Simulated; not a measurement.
Run report: CoO, single-point calculation (part 3 of 3)

The same run, continued: CoO (slab, 20 atoms in the cell); DFT PBE, scalar-relativistic, plane waves, PAW, spin-polarised; cutoff 420 eV, 11×7×1 k-mesh, Gaussian smearing of 0.05 eV, collinear spins. The structure derives from a Materials Project entry. It belongs to a series of runs on one base structure; here: (1 0 1) slab cut from the bulk.

Geometry of the input (Å; fractional positions):
```
3.2047  0.0000  0.0000
0.0000  5.4235  0.0000
0.0000  0.0000  26.0805
O  0.5000  0.8213  0.2876
O  0.0000  0.3213  0.2876
Co 0.0000  0.6490  0.3123
Co 0.5000  0.1490  0.3123
O  0.0000  0.6467  0.3876
O  0.5000  0.1467  0.3876
Co 0.5000  0.4744  0.4123
Co 0.0000  0.9744  0.4123
O  0.5000  0.4722  0.4876
O  0.0000  0.9722  0.4876
Co 0.0000  0.2998  0.5124
Co 0.5000  0.7998  0.5124
O  0.0000  0.2976  0.5877
O  0.5000  0.7976  0.5877
Co 0.5000  0.1253  0.6124
Co 0.0000  0.6253  0.6124
O  0.5000  0.1230  0.6877
O  0.0000  0.6230  0.6877
Co 0.0000  0.9507  0.7124
Co 0.5000  0.4507  0.7124
```

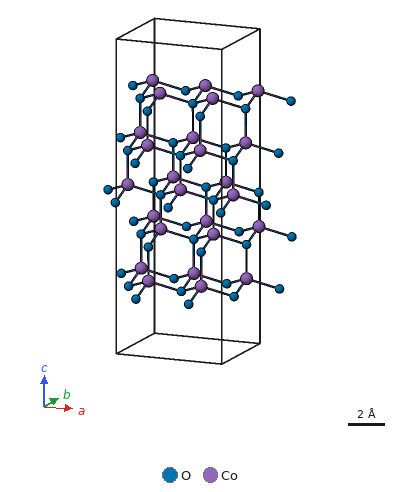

Fig. 1: The input geometry (ball-and-stick view of the 2 × 1 repeat of the cell, with the vacuum cut short, seen slightly off an axis; bonded neighbours outside the cell are drawn too). An atom can appear more than once, as a periodic image.

**Output, continued**
```
  k-point 1 ↑: bands = ["-93.8222", "-93.5855", "-93.5548", "-93.5473", "-93.0198", "-91.0980", "-90.9469", "-90.9264", "-90.9255", "-90.7732", "-57.2849", "-57.0695", "-57.0416", "-57.0037", "-56.9894", "-56.8830", "-56.7973", "-56.7848", "-56.7774", "-56.7638", "-56.7620", "-56.7412", "-56.6714", "-56.3876", "-55.9061", "-54.5355", "-54.4355", "-54.4230", "-54.4079", "-54.3842", "-54.2973", "-54.2755", "-54.2354", "-54.2263", "-54.2233", "-54.2095", "-54.2065", "-54.2053", "-54.1205", "-53.9790", "-17.0171", "-16.8857", "-16.6854", "-16.5311", "-16.4450", "-16.3585", "-16.2472", "-16.1887", "-15.4090", "-14.9875", "-4.0748", "-3.9201", "-3.8935", "-3.8478", "-3.7507", "-3.6522", "-3.4751", "-3.2041", "-3.0209", "-3.0051", "-2.9029", "-2.8913", "-2.8042", "-2.7951", "-2.7377", "-2.7151", "-2.7083", "-2.6470", "-2.3951", "-2.3049", "-2.2594", "-2.1787", "-2.1413", "-2.1222", "-2.1103", "-2.0306", "-1.9807", "-1.3826", "-1.1130", "-0.4793", "0.2952", "0.4773", "0.6931", "0.7346", "0.8614", "0.9057", "0.9489", "0.9818", "1.0025", "1.0415", "1.1210", "1.2110", "1.2942", "1.3338", "1.3856", "1.5057", "1.5853", "1.6503", "1.7088", "1.8092", "1.8428", "1.9464", "1.9527", "2.0533", "2.0864", "2.4056", "2.5600", "2.6000", "2.6010", "2.6637", "2.6975", "2.7745", "2.8155", "2.9010", "2.9267", "2.9366", "3.4203", "3.6326", "3.8557", "3.9951", "4.0284", "4.2163", "4.3624", "4.3669", "4.5424", "4.5705", "4.6325", "4.7647", "4.7941", "4.9287", "4.9794", "5.0222", "5.4213", "6.5100", "6.8357", "7.2894", "8.0192", "8.1867", "8.3635", "8.6035", "8.8806", "9.4701", "9.5551", "9.5969", "10.1946", "10.5189", "10.9195", "11.0441", "11.1840", "11.4308", "12.0380", "12.4609", "12.7464"]
  k-point 2 ↑: bands = ["-93.8222", "-93.5855", "-93.5548", "-93.5473", "-93.0198", "-91.0980", "-90.9469", "-90.9264", "-90.9255", "-90.7732", "-57.2849", "-57.0695", "-57.0416", "-57.0037", "-56.9893", "-56.8830", "-56.7973", "-56.7848", "-56.7774", "-56.7638", "-56.7620", "-56.7412", "-56.6714", "-56.3876", "-55.9061", "-54.5355", "-54.4355", "-54.4230", "-54.4079", "-54.3843", "-54.2973", "-54.2755", "-54.2354", "-54.2263", "-54.2233", "-54.2094", "-54.2065", "-54.2053", "-54.1205", "-53.9790", "-16.9441", "-16.8245", "-16.6452", "-16.5272", "-16.5054", "-16.4260", "-16.2886", "-16.2093", "-15.3559", "-15.0429", "-4.0201", "-3.9007", "-3.8327", "-3.7502", "-3.7122", "-3.5494", "-3.5052", "-3.2461", "-3.1296", "-3.0019", "-2.9448", "-2.9155", "-2.8845", "-2.8167", "-2.7780", "-2.7758", "-2.6936", "-2.6846", "-2.4658", "-2.3502", "-2.2593", "-2.1892", "-2.1445", "-2.1337", "-2.1063", "-2.0395", "-2.0048", "-1.2923", "-1.1617", "-0.6215", "0.3014", "0.4778", "0.6945", "0.7018", "0.8309", "0.8680", "0.9217", "0.9407", "0.9869", "1.0204", "1.1408", "1.2805", "1.3173", "1.3390", "1.4873", "1.5350", "1.6634", "1.6927", "1.7292", "1.8176", "1.8438", "1.8714", "1.9244", "1.9882", "2.0242", "2.4791", "2.6189", "2.6577", "2.6592", "2.7476", "2.7993", "2.8788", "2.8902", "3.0172", "3.0328", "3.0740", "3.4459", "3.7220", "3.8843", "3.9944", "4.0630", "4.1769", "4.2222", "4.3318", "4.4030", "4.5323", "4.6080", "4.7287", "4.9002", "4.9304", "5.0008", "5.0049", "5.7892", "6.0123", "6.8965", "7.2787", "7.6276", "7.7634", "8.3901", "8.5844", "9.0001", "9.5129", "9.8049", "9.8575", "9.9376", "10.7840", "11.0755", "11.2691", "11.3266", "11.4684", "11.7243", "12.2365", "12.6458"]
  k-point 23 ↓: bands = ["-93.8218", "-93.5851", "-93.5543", "-93.5468", "-93.0194", "-91.0974", "-90.9463", "-90.9259", "-90.9250", "-90.7727", "-57.2842", "-57.0791", "-57.0408", "-57.0029", "-56.9886", "-56.8821", "-56.7960", "-56.7953", "-56.7770", "-56.7737", "-56.7720", "-56.7404", "-56.6706", "-56.3980", "-55.9052", "-54.5346", "-54.4345", "-54.4343", "-54.4070", "-54.3833", "-54.2962", "-54.2745", "-54.2364", "-54.2306", "-54.2289", "-54.2201", "-54.2165", "-54.2060", "-54.1323", "-53.9779", "-16.5229", "-16.4911", "-16.4618", "-16.4182", "-16.3500", "-16.2095", "-16.1617", "-16.1514", "-15.0891", "-14.9295", "-4.0813", "-4.0591", "-3.9171", "-3.8941", "-3.8584", "-3.8466", "-3.7692", "-3.6848", "-2.9708", "-2.9212", "-2.8451", "-2.7802", "-2.6835", "-2.6609", "-2.6352", "-2.6000", "-2.5319", "-2.5133", "-2.5002", "-2.3350", "-2.3070", "-2.2442", "-2.2199", "-2.1769", "-2.0965", "-2.0009", "-1.6686", "-1.3659", "-0.5814", "-0.3789", "0.2134", "0.2779", "0.3670", "0.4488", "0.6421", "0.7508", "0.8459", "0.9285", "0.9658", "1.0282", "1.0496", "1.0772", "1.1540", "1.1884", "1.2395", "1.2705", "1.3559", "1.4073", "1.4529", "1.4734", "1.5249", "1.6912", "1.7221", "1.7754", "1.8162", "2.4187", "2.4605", "2.5305", "2.5806", "2.6150", "2.6331", "2.6879", "2.7277", "2.7940", "2.9205", "3.0481", "3.2938", "3.3453", "3.4138", "3.5067", "3.6479", "3.9229", "3.9703", "3.9898", "4.0075", "4.0411", "4.1159", "4.1811", "4.2580", "4.2726", "6.8338", "7.3228", "8.2627", "8.3847", "8.4848", "8.7587", "8.8719", "9.0219", "9.1845", "9.3842", "9.9326", "10.0034", "10.0852", "10.2423", "10.8462", "10.9385", "11.2850", "11.7158", "12.0138", "12.1178", "12.3929", "12.5260", "12.7252"]
--- Löwdin populations: 20 sites ---
  site symbol       q [e]    m [muB]
     0      O      6.8040    -0.1186
     1      O      6.8040     0.1186
     2     Co     15.8402    -2.2444
     3     Co     15.8402     2.2444
     4      O      6.8785    -0.1910
     5      O      6.8785     0.1910
     6     Co     15.9618    -2.1793
     7     Co     15.9618     2.1793
     8      O      6.8815    -0.1890
     9      O      6.8815     0.1890
    10     Co     15.9627    -2.1912
    11     Co     15.9627     2.1912
    12      O      6.8840    -0.1983
    13      O      6.8840     0.1983
    14     Co     15.9593    -2.1847
    15     Co     15.9593     2.1847
    16      O      6.8619    -0.1186
    17      O      6.8619     0.1185
    18     Co     16.2079    -1.9160
    19     Co     16.2079     1.9160
  spilling = 0.006592 (of n_electrons = 230.000000)
```

**Summary**

- outcome: converged
- electrons treated: 230
- free energy: −56923.0764 eV
- work function, top face: 4.30 eV
- work function, bottom face: 6.23 eV
- Fermi energy: 2.991 eV
- gap on the k-point mesh: none (metallic)
- net moment of the cell: 0.00 μB
- integrated absolute moment: 23.62 μB
- work function (upper face): 4.30 eV
- largest force (length of the vector): 1.180 eV/Å
- hardware: 2 threads of Intel Xeon (Granite Rapids), 32 GiB of memory available, shared host
- wall time: 3.9 min (CPU time 7.7 min)
- peak memory: 2.7 GiB

**Notes**

The electronic state found may not be the lowest one. The program warns: another magnetic order may lie lower; the exchange-correlation potential is rough where the density is thin.
